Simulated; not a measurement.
**Geometry relaxation, with input and output: Zr8O17 (charge −2) (part 3 of 4)**

Zr8O17 (defect cell, 25 atoms in the cell, total charge −2); DFT, PBE, plane waves, PAW, spin-polarised; cutoff 420 eV, 2×2×2 k-mesh, Gaussian smearing of 0.02 eV, collinear spins. The structure derives from a Materials Project entry. Some settings of this run were made unusual or wrong on purpose.

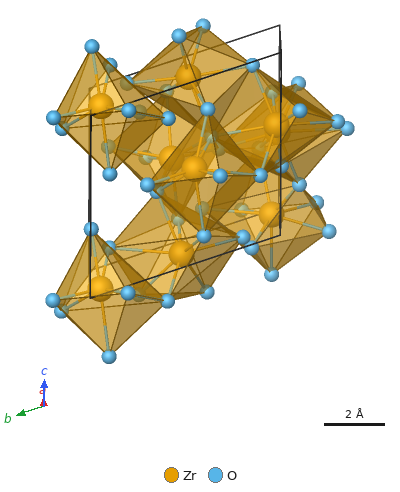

The geometry at step 5 of the log (polyhedral view of the cell of the calculation, seen at an oblique angle; polyhedra are completed across the faces of the cell).

Output, continued
```
--- Relaxed structure (17 steps of the walk, 15 accepted, 0 SCFs on fresh bases) ---
  F+E_penalty+E_count = -43132.21862465 eV   max|allowed force component| = 7.063e-3 eV/Å
  atoms:
    - { symbol: Zr, position: [0.20728075070242166, 0.4622394302707082, 0.5058844639429891] }
    - { symbol: Zr, position: [0.24967351653555242, 0.9700724455696639, 1.0219605567381276] }
    - { symbol: Zr, position: [0.7380183955739009, 0.5184274798116562, 0.9436749413723389] }
    - { symbol: Zr, position: [0.745148095284931, 1.0296105546994765, 0.47910782476281855] }
    - { symbol: Zr, position: [0.29418406741159203, 0.025789330553946235, 0.5688171537159725] }
    - { symbol: Zr, position: [0.28093056165741176, 0.5021832502306602, 0.005285140911271774] }
    - { symbol: Zr, position: [0.8066297123558307, 0.06467881131222464, 0.03035208861416505] }
    - { symbol: Zr, position: [0.7678534715043169, 0.5664054410270815, 0.48939521647245515] }
    - { symbol: O, position: [0.12862842794143411, 0.7033401107092424, 0.4989729120498381] }
    - { symbol: O, position: [0.18998866492428781, 0.21198513050961446, 0.07137529251933714] }
    - { symbol: O, position: [0.6578552805992269, 0.02800210368537398, 0.7147423242903717] }
    - { symbol: O, position: [0.643501014088829, 0.5437180048480759, 0.17103595289282514] }
    - { symbol: O, position: [0.977030556647506, 0.3996270933632199, 0.11336787800589743] }
    - { symbol: O, position: [0.9783518785417147, 0.8959189711880886, 0.6354473599962047] }
    - { symbol: O, position: [0.5378957310386581, 0.3745348559179059, 0.6224506558658021] }
    - { symbol: O, position: [0.5476993602525035, 0.8913428964593738, 0.1332421018633099] }
    - { symbol: O, position: [0.48143884380742097, 0.1490479591014529, 0.8984008511030224] }
    - { symbol: O, position: [0.4765013672260852, 0.6365987876992117, 0.39509869124427355] }
    - { symbol: O, position: [0.04129322466668142, 0.12668338668681237, 0.3719622940793343] }
    - { symbol: O, position: [0.039330793599807734, 0.6347183608947046, 0.8596979227401952] }
    - { symbol: O, position: [0.09705531093696201, 0.2930137940718865, 0.717911254240017] }
    - { symbol: O, position: [0.37422353836351824, 0.9917774936564137, 0.33556156298845297] }
    - { symbol: O, position: [0.9137416920110044, 0.837119721712015, 1.0257775543599654] }
    - { symbol: O, position: [0.7954276718500405, 0.3144034654475768, 0.40040831433118035] }
    - { symbol: O, position: [0.45676080237836514, 0.6224257009736175, 0.8133945268998374] }
```

Trajectory as extended XYZ (Å, eV, eV/Å), 17 frames, from step=1 to step=17
```
25
Lattice="-4.2974 0.0000 -5.2918 5.1896 5.2421 -0.0120 5.1896 -5.2421 -0.0120" Properties=species:S:1:pos:R:3:forces:R:3 step=1 energy=-43126.00903
Zr    3.9048   -0.1736   -1.1162   -0.5039   0.0030  -0.0326
Zr    9.1382   -0.1657   -1.0567   -0.2030  -0.0874   0.0550
Zr    4.3164   -2.3792   -3.7439   -0.2952   0.2676   0.0013
Zr    4.4977    2.8210   -3.8353   -0.6160   0.5166   0.3878
Zr    1.6882   -2.8132   -1.5500    0.1437  -0.0346  -0.0589
Zr    1.6242    2.4398   -1.5203    0.3414   0.0920   0.0998
Zr   -3.0643    0.2244   -4.2435    0.2096   0.0832   0.4306
Zr    2.1068    0.2822   -4.1876    0.3903   0.0335  -0.0626
O     5.6198    0.9145   -0.8364    0.3630   0.3894   0.0569
O     0.4828    0.9086   -0.8102   -0.0925  -0.1525  -0.0468
O     0.9855   -3.4380   -3.5412    0.1504  -0.2818   0.1467
O     0.9186    1.8254   -3.4538   -0.1247  -0.0155  -0.0139
O    -1.4776    1.3830   -5.1919    0.4110  -0.0823  -0.0716
O     3.7199    1.3640   -5.2050   -0.0431  -0.1887  -0.1915
O     2.7354   -1.2060   -2.7711   -0.4485  -0.1784   0.1785
O     3.1333    4.0109   -2.6360    2.8459  -1.3168  -1.2432
O     3.2590   -3.9379   -2.5653    0.1647   0.0625  -0.0118
O     3.2593    1.3191   -2.5583    0.0962   0.2396   0.0082
O     2.3114   -1.3361   -0.0848   -0.1940   0.0174  -0.0341
O     7.4992   -1.3379   -0.0780   -0.2008   0.0574   0.1408
O     4.8823   -1.8518   -1.6885    0.3352  -0.5236  -0.1476
O     5.1890    3.5360   -1.8772    0.7410  -0.2371   0.3449
O     5.5312   -0.8543   -4.5379   -0.0810  -0.0065  -0.0215
O     0.3679   -0.8016   -4.4703    0.0526   0.1677   0.0350
O     6.9102   -0.8889   -2.5055   -3.4421   1.1754   0.0505
25
Lattice="-4.2974 0.0000 -5.2918 5.1896 5.2421 -0.0120 5.1896 -5.2421 -0.0120" Properties=species:S:1:pos:R:3:forces:R:3 step=2 energy=-43126.52658
Zr    3.9070   -0.1851   -1.1207    0.0216   0.1393   0.0924
Zr    9.1290   -0.2064   -1.0876    0.0594  -0.3272  -0.4313
Zr    4.2846   -2.3458   -3.7457    0.3016   0.0438   0.0977
Zr    4.4991    2.8436   -3.8270   -0.4508   0.6981   0.6913
Zr    1.7337   -2.8411   -1.5404   -0.3767   0.0586  -0.1420
Zr    1.6327    2.4405   -1.5167    0.1234   0.7360  -0.5855
Zr   -3.0590    0.2390   -4.2434   -0.1808  -0.6364   0.9183
Zr    2.1261    0.3133   -4.1702   -0.0660   0.0554  -0.2465
O     5.6315    0.9321   -0.8193    0.2588   0.2012   0.2063
O     0.4796    0.8830   -0.8317    0.1360   0.0556   0.1007
O     0.9744   -3.4561   -3.5116    0.4198  -0.2169  -0.0361
O     0.8896    1.8397   -3.4496    0.3747  -0.2497  -0.0109
O    -1.4344    1.3815   -5.1944   -0.0831   0.1096  -0.0935
O     3.7580    1.3444   -5.2076   -0.2148   0.0346  -0.1190
O     2.6780   -1.2070   -2.7496    0.0398  -0.0544   0.0826
O     3.1068    3.9761   -2.6931    5.9384  -1.9350  -1.2896
O     3.2970   -3.9465   -2.5778   -0.0880   0.0511   0.0077
O     3.2872    1.3501   -2.5430   -0.1863  -0.2466  -0.1147
O     2.2966   -1.3325   -0.0857    0.2625  -0.0738  -0.1985
O     7.4577   -1.3189   -0.0728    0.0256  -0.1441   0.1386
O     4.8817   -1.8907   -1.6875   -0.4039  -0.1100   0.2267
O     5.2488    3.5090   -1.8532    0.1001   0.0631   0.3278
O     5.5217   -0.8420   -4.5503   -0.2937  -0.1498  -0.2824
O     0.3764   -0.7668   -4.4536   -0.0803  -0.1315  -0.1020
O     6.8354   -0.8690   -2.5322   -5.6378   2.0292   0.7615
25
Lattice="-4.2974 0.0000 -5.2918 5.1896 5.2421 -0.0120 5.1896 -5.2421 -0.0120" Properties=species:S:1:pos:R:3:forces:R:3 step=3 energy=-43127.38982
Zr    3.9090   -0.2006   -1.1272    1.2746   0.2566   0.4970
Zr    9.1216   -0.2769   -1.1435    0.3616  -0.2937  -0.9004
Zr    4.2354   -2.2929   -3.7474    1.7620  -0.7158   0.2870
Zr    4.5106    2.8793   -3.8124   -0.1321   0.6895   0.5858
Zr    1.8075   -2.8866   -1.5254   -1.1267  -0.1293   0.0717
Zr    1.6423    2.4536   -1.5165   -0.4953   1.8251  -1.9447
Zr   -3.0554    0.2560   -4.2332   -0.6859  -2.1807   2.3535
Zr    2.1597    0.3620   -4.1466   -1.2459   0.3626  -0.6547
O     5.6507    0.9643   -0.7890    0.1514   0.0187   0.5831
O     0.4790    0.8447   -0.8633    0.5388   0.3973   0.1170
O     0.9631   -3.4894   -3.4614    0.7977   0.1085  -0.3734
O     0.8489    1.8598   -3.4462    0.8485  -0.4914  -0.0809
O    -1.3718    1.3814   -5.1986   -0.8683   0.6354   0.0260
O     3.8209    1.3124   -5.2156   -0.5777   0.2064   0.1263
O     2.5869   -1.2096   -2.7149    1.5462   0.5805  -0.6872
O     3.1083    3.9070   -2.7943    6.4637  -1.9413  -0.4935
O     3.3581   -3.9614   -2.5970   -0.3428   0.2600  -0.1650
O     3.3269    1.3972   -2.5228   -0.4991  -1.3988  -0.2493
O     2.2779   -1.3288   -0.0878    0.8490  -0.1031  -0.4702
O     7.3941   -1.2894   -0.0644    0.4497  -0.5295   0.4713
O     4.8677   -1.9544   -1.6800   -1.5964   0.0680   0.7759
O     5.3496    3.4659   -1.8108   -1.1705   0.6171   0.0889
O     5.5028   -0.8269   -4.5744   -1.1665  -0.7944  -0.8889
O     0.3928   -0.7131   -4.4307   -0.0991  -0.3545  -0.3453
O     6.6528   -0.8091   -2.5614   -5.0363   2.9069   1.2702
25
Lattice="-4.2974 0.0000 -5.2918 5.1896 5.2421 -0.0120 5.1896 -5.2421 -0.0120" Properties=species:S:1:pos:R:3:forces:R:3 step=4 energy=-43128.21650
Zr    3.9192   -0.2069   -1.1245    1.5352   0.4721   0.4998
Zr    9.1211   -0.3238   -1.1870    0.9316   0.2182  -0.4817
Zr    4.2158   -2.2699   -3.7475    2.0311  -1.0123   0.1272
Zr    4.5255    2.9002   -3.8032    1.2621  -0.3483  -0.3803
Zr    1.8545   -2.9121   -1.5163   -1.1426  -0.1667   0.0970
Zr    1.6386    2.4796   -1.5305   -1.0626   1.6274  -1.9729
Zr   -3.0622    0.2505   -4.2078   -1.0294  -2.4379   2.0197
Zr    2.1787    0.3952   -4.1399   -1.5440   0.2465  -0.6700
O     5.6675    0.9948   -0.7609    0.0429  -0.0896   0.7645
O     0.4850    0.8238   -0.8823    0.6511   0.5088   0.2590
O     0.9658   -3.5116   -3.4282    0.6903   0.5068  -0.6733
O     0.8305    1.8690   -3.4518    1.2458  -0.3929   0.0432
O    -1.3454    1.3867   -5.2000   -1.1324   0.7617  -0.0019
O     3.8559    1.2916   -5.2239   -0.6405   0.4990   0.3600
O     2.5553   -1.2032   -2.7044    2.0121   0.7423  -0.7967
O     3.1464    3.8469   -2.8626    2.2802   0.0109   1.0255
O     3.3971   -3.9692   -2.6113   -0.5627  -0.0802  -0.1597
O     3.3463    1.4113   -2.5153   -0.5962  -1.6285  -0.3202
O     2.2764   -1.3266   -0.0905    1.2488  -0.1841  -0.3770
O     7.3590   -1.2771   -0.0520    0.6263  -0.6567   0.1340
O     4.8359   -2.0059   -1.6638   -1.9473   0.1850   1.1579
O     5.4113    3.4418   -1.7829   -2.2095   1.0983  -0.2909
O     5.4767   -0.8340   -4.6016   -1.0999  -0.7901  -1.1258
O     0.4075   -0.6803   -4.4195   -0.3517  -0.7275  -0.3600
O     6.4769   -0.7265   -2.5571   -1.2414   1.6381   1.1241
25
Lattice="-4.2974 0.0000 -5.2918 5.1896 5.2421 -0.0120 5.1896 -5.2421 -0.0120" Properties=species:S:1:pos:R:3:forces:R:3 step=5 energy=-43130.47192
Zr    3.9731   -0.1872   -1.1187    1.0123   0.4929  -0.2144
Zr    9.1453   -0.2875   -1.1929    0.7610   0.3525  -0.1372
Zr    4.2781   -2.3373   -3.7498    0.5720  -0.6084  -0.1076
Zr    4.5354    2.8842   -3.8327    0.9541  -0.7036  -0.4637
Zr    1.8178   -2.8660   -1.5337   -0.4439  -0.0561  -0.0012
Zr    1.5927    2.5423   -1.5626   -0.5817   0.8184  -0.5968
Zr   -3.1010    0.1596   -4.1359   -0.6445  -1.2380   0.9388
Zr    2.1713    0.3644   -4.1588   -0.3797   0.0436  -0.2705
O     5.6521    1.0625   -0.7107   -0.1476   0.1853   0.4476
O     0.5037    0.8547   -0.8398    0.1533   0.0027   0.1401
O     1.0178   -3.4617   -3.4837    0.2495   0.4093  -0.3198
O     0.8947    1.8605   -3.4444    0.3803  -0.0244   0.1062
O    -1.4102    1.3874   -5.1958   -0.3956   0.4134   0.1429
O     3.8049    1.3179   -5.2257   -0.2059   0.1966   0.2753
O     2.6870   -1.1938   -2.7541    0.8544   0.2273  -0.3605
O     3.1975    3.8567   -2.8328   -0.4739   0.6138   0.5975
O     3.3550   -3.9845   -2.6146   -0.3654  -0.2789   0.0902
O     3.3241    1.3469   -2.5453   -0.2619  -0.6693  -0.1707
O     2.3397   -1.3278   -0.1100    0.4597  -0.0380  -0.0413
O     7.4147   -1.3054   -0.0568    0.2926  -0.1581  -0.1557
O     4.7405   -2.0655   -1.5815   -0.7673  -0.3165   0.5736
O     5.3671    3.5061   -1.8296   -0.7878   0.4341  -0.2582
O     5.4793   -0.9218   -4.6519    0.0223  -0.2423  -0.4896
O     0.4217   -0.7261   -4.4547   -0.0832  -0.2385  -0.0541
O     6.3369   -0.6341   -2.4482   -0.1727   0.3825   0.3289
25
Lattice="-4.2974 0.0000 -5.2918 5.1896 5.2421 -0.0120 5.1896 -5.2421 -0.0120" Properties=species:S:1:pos:R:3:forces:R:3 step=6 energy=-43131.34949
Zr    4.0652   -0.1618   -1.1409    0.5793   0.0824  -0.5426
Zr    9.1794   -0.2680   -1.2040    0.6890   0.3058   0.1965
Zr    4.3150   -2.4112   -3.7655   -0.4046  -0.2206  -0.2885
Zr    4.5409    2.8775   -3.8698    0.4064  -0.2882  -0.1177
Zr    1.8014   -2.8208   -1.5435    0.1308   0.1001  -0.0681
Zr    1.5410    2.5971   -1.5658   -0.3930   0.0783   0.5160
Zr   -3.1580    0.0615   -4.0587   -0.3288   0.1447  -0.2079
Zr    2.1834    0.3621   -4.1634    0.2936  -0.1467   0.1207
O     5.6313    1.1692   -0.6504    0.0082   0.2914   0.0205
O     0.5206    0.8461   -0.8103   -0.0690  -0.2572   0.1116
O     1.0510   -3.4171   -3.5265    0.1108   0.0180  -0.0754
O     0.9307    1.8648   -3.4104    0.0391  -0.0472  -0.0162
O    -1.4360    1.3909   -5.1835   -0.0113   0.2367   0.1906
O     3.7852    1.3346   -5.2094   -0.0080   0.0109   0.0526
O     2.8087   -1.1820   -2.8053    0.1675  -0.1518  -0.0487
O     3.1328    3.8681   -2.8198   -0.5454   0.1408   0.1312
O     3.3087   -4.0305   -2.6031   -0.3488  -0.1421   0.2354
O     3.3342    1.3147   -2.5638   -0.0740  -0.0489  -0.0802
O     2.3876   -1.3148   -0.1226   -0.0406  -0.0520   0.1074
O     7.4577   -1.2933   -0.0890    0.1593   0.1228  -0.2550
O     4.6681   -2.1560   -1.4936   -0.1678  -0.2442   0.3046
O     5.3523    3.5697   -1.9116   -0.1689   0.0415  -0.2445
O     5.5217   -1.0262   -4.6995    0.3786  -0.0242  -0.1930
O     0.4581   -0.7435   -4.4826   -0.0356   0.0324   0.0593
O     6.1583   -0.5865   -2.3718   -0.3652   0.0171   0.0904
25
Lattice="-4.2974 0.0000 -5.2918 5.1896 5.2421 -0.0120 5.1896 -5.2421 -0.0120" Properties=species:S:1:pos:R:3:forces:R:3 step=7 energy=-43131.79052
Zr    4.1652   -0.1579   -1.1924    0.3292  -0.1458  -0.2514
Zr    9.2194   -0.2691   -1.2130    0.0524  -0.0960   0.0549
Zr    4.3103   -2.4602   -3.7959   -0.0233   0.1104  -0.0736
Zr    4.5492    2.8953   -3.8943    0.0537   0.1350  -0.0469
Zr    1.8264   -2.7793   -1.5470    0.1813   0.0959   0.1056
Zr    1.4802    2.5980   -1.4992   -0.2876  -0.1016   0.2553
Zr   -3.2063    0.0345   -4.0445   -0.0891   0.3647  -0.2753
Zr    2.2201    0.3800   -4.1510    0.1521  -0.0337   0.0958
O     5.6466    1.2619   -0.6210    0.1191   0.1538  -0.1159
O     0.5414    0.7954   -0.7772    0.0340  -0.0777   0.0798
O     1.0750   -3.3889   -3.5565    0.0331  -0.1596  -0.0628
O     0.9272    1.8507   -3.3539   -0.0844  -0.0637   0.0447
O    -1.4511    1.4234   -5.1754   -0.1138   0.1014   0.0269
O     3.8014    1.3359   -5.1909    0.0786   0.0162  -0.0381
O     2.8832   -1.1918   -2.8383   -0.0431  -0.2205   0.0513
O     3.0361    3.8588   -2.8114   -0.0772  -0.0068   0.0199
O     3.2559   -4.0641   -2.5810   -0.1503  -0.0262   0.1205
O     3.3601    1.3081   -2.5706   -0.0324   0.0176   0.0105
O     2.4037   -1.2938   -0.1264   -0.1155  -0.0368   0.1069
O     7.4820   -1.2477   -0.1331    0.0865   0.0750  -0.1756
O     4.6203   -2.2438   -1.3778    0.0469  -0.0105   0.2528
O     5.3578    3.6123   -2.0041   -0.0434  -0.0113  -0.0375
O     5.5761   -1.1186   -4.7495    0.2781  -0.0561   0.0138
O     0.4995   -0.7235   -4.5025   -0.1352   0.1138  -0.0151
O     5.9594   -0.5710   -2.3579   -0.2487  -0.1384  -0.1475
25
Lattice="-4.2974 0.0000 -5.2918 5.1896 5.2421 -0.0120 5.1896 -5.2421 -0.0120" Properties=species:S:1:pos:R:3:forces:R:3 step=8 energy=-43132.00619
Zr    4.2280   -0.1650   -1.2197   -0.0134   0.1271   0.0787
Zr    9.2134   -0.3029   -1.2328   -0.1477  -0.1272  -0.1780
Zr    4.3402   -2.4361   -3.8141    0.0983   0.1222   0.0317
Zr    4.5684    2.9370   -3.9223    0.1523   0.0367  -0.1360
Zr    1.8763   -2.7491   -1.5389   -0.1110   0.0344  -0.0063
Zr    1.4380    2.5543   -1.4290   -0.0408  -0.0241  -0.0070
Zr   -3.2146    0.0530   -4.0829    0.0448   0.0959   0.0584
Zr    2.2441    0.3995   -4.1331    0.0021   0.0005   0.0128
O     5.6941    1.2718   -0.6446    0.0219  -0.0498  -0.0431
O     0.5473    0.7494   -0.7712    0.0339   0.0469  -0.0043
O     1.0812   -3.3911   -3.5814   -0.0171  -0.1250   0.0186
O     0.8924    1.8192   -3.2923   -0.0048   0.0079   0.0070
O    -1.5038    1.4925   -5.1701   -0.1014  -0.0332  -0.0486
O     3.8186    1.3433   -5.1732    0.0087   0.0448   0.0212
O     2.9126   -1.2277   -2.8420    0.0060  -0.0837  -0.0236
O     2.9978    3.8540   -2.8201    0.0346   0.0656  -0.0299
O     3.2369   -4.0666   -2.5585    0.0665   0.0277   0.0079
O     3.3606    1.2943   -2.5581   -0.0768  -0.0418   0.0242
O     2.3944   -1.2633   -0.1232   -0.0165   0.0208  -0.0029
O     7.4865   -1.1916   -0.1692   -0.0135  -0.0515  -0.0266
O     4.6123   -2.2606   -1.1787    0.1381  -0.0452   0.1883
O     5.3679    3.6198   -2.0576    0.0172  -0.0218   0.1421
O     5.6413   -1.1992   -4.8190    0.0714  -0.0362   0.0368
O     0.4844   -0.6387   -4.4855   -0.0551   0.0630   0.0052
O     5.8208   -0.6518   -2.4473   -0.0968  -0.0550  -0.1276
25
Lattice="-4.2974 0.0000 -5.2918 5.1896 5.2421 -0.0120 5.1896 -5.2421 -0.0120" Properties=species:S:1:pos:R:3:forces:R:3 step=9 energy=-43132.10308
Zr    4.2290   -0.1574   -1.2027   -0.0751   0.0201   0.0722
Zr    9.2064   -0.3188   -1.2660   -0.0269  -0.0210  -0.1365
Zr    4.3681   -2.4051   -3.8378    0.0297   0.0653  -0.0155
Zr    4.6028    2.9571   -3.9668    0.1523  -0.0257  -0.1727
Zr    1.8760   -2.7481   -1.5421   -0.1186   0.0030  -0.0287
Zr    1.4335    2.5324   -1.4055   -0.0503   0.0502  -0.0812
Zr   -3.2089    0.0556   -4.1069    0.0069  -0.0583   0.0725
Zr    2.2488    0.4043   -4.1154   -0.0068   0.0382   0.0138
O     5.7058    1.2451   -0.6649   -0.0057  -0.0613   0.0207
O     0.5478    0.7327   -0.7897   -0.0269   0.0037  -0.0045
O     1.0748   -3.4235   -3.5752   -0.0251  -0.0357   0.0261
O     0.8817    1.8253   -3.2746    0.0351   0.0263  -0.0322
O    -1.5286    1.5110   -5.1754   -0.0251  -0.0269   0.0141
O     3.8071    1.3532   -5.1667   -0.0224   0.0420  -0.0007
O     2.9321   -1.2582   -2.8372   -0.0009  -0.0145  -0.0797
O     2.9989    3.8674   -2.8520    0.0291   0.0604  -0.0237
O     3.2579   -4.0438   -2.5520    0.0637   0.0404   0.0324
O     3.3356    1.2822   -2.5397   -0.0628  -0.0609   0.0297
O     2.3910   -1.2417   -0.1474    0.0488  -0.0037  -0.0515
O     7.4902   -1.1730   -0.1863   -0.0001  -0.0476   0.0579
O     4.6561   -2.2415   -0.9844    0.0937   0.0290   0.2217
O     5.3680    3.5998   -2.0733   -0.0115  -0.0234   0.0795
O     5.6777   -1.2289   -4.8707   -0.0076   0.0047   0.0373
O     0.4474   -0.5568   -4.4327    0.0108  -0.0045  -0.0033
O     5.7399   -0.7247   -2.4991   -0.0039   0.0008  -0.0483
```
